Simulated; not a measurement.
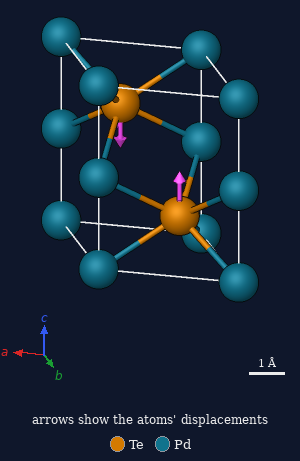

Lattice vibrations of solid TePd, space group P6₃/mmc (No. 194), at the zone centre. The optical levels lie at 78 (×2), 108 (×2), 116, 126, 134 (×2), 184 cm⁻¹. One mode is drawn. Displacements are drawn as pink arrows; their common scale and sign are arbitrary. A ball-and-stick model of the cell of the calculation, seen from a free direction.

Method: DFT PBEsol, scalar-relativistic, plane waves, PAW. Set-up: plane-wave cutoff 420 eV; k-point mesh 12 × 12 × 8; occupations fermi dirac; smearing width 0.15 eV; no spin polarisation.

The frequencies depend somewhat on the k-mesh and the smearing.

**To which level does it belong?**

The level at 126 cm⁻¹. This is the B₁g mode, optical level 4 of 6, counted from below, silent by symmetry (neither infrared- nor Raman-active). The Pd atoms stay at rest; all motion is along c; atoms of one kind move against one another, with no net shift of their sublattice.

The PBEsol phonon run behind this took 8 min (wall time) on one thread of Arm Neoverse V2, with a peak memory of 2.8 GiB. Command: `dft run input.yaml --threads 1 --pin off --max-ram 4096MiB --backend cpu --events-out ev --progress --plain --runs-dir out`. The host was shared, so the time is rough. The program was a development build.
